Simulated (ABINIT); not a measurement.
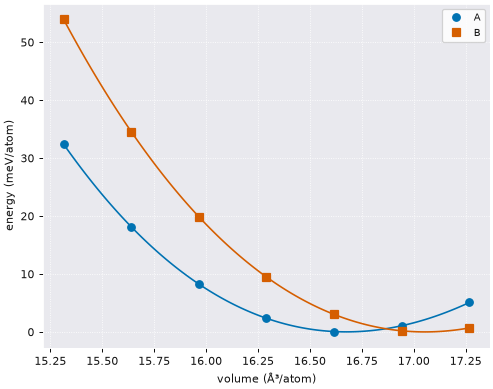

The figure compares two calculations of the energy against volume, each curve from its own zero. The first is for BeSe, space group F-43m (No. 216).

The cell holds 2 atoms.

Calculation (ABINIT 10.8.3): plane-wave DFT, no spin polarisation; energies at scaled volumes of the given cell, shape and fractions fixed, counted from the fit's minimum, third-order Birch-Murnaghan fit. Level: PBE with D3(BJ).

k mesh 9×9×9; occupations Fermi–Dirac; smearing width 0.05 eV; potentials JTH PAW PBE v2.0; wave cutoff 517 eV; program settings ecut fine grid 1034.03 eV.

In the second, the level changes from PBE with D3(BJ) to PBE with D2.

> Which of A and B is the second calculation, and what did the change do?

B. The equilibrium volume rises from 16.68 to 17.05 Å³/atom (+2.2 %) and the bulk modulus rises from 81.6 to 83.3 GPa (+2.1 %).

For both, limits of the calculation: pressures at fixed basis lie under the slope of the energies.

V0 and the bulk modulus come from third-order Birch–Murnaghan fits.

Wall time of the runs with 2 atoms in the input: PBE+D2 equation of state, 45 s; PBE+D3(BJ) equation of state, 54 s. They ran on one thread of Intel Xeon 6975P-C (Granite Rapids). Launch command: `abinit run.abi > log 2>&1`. This isn't a like-for-like benchmark. The hosts were shared with other jobs, which can slow a run.
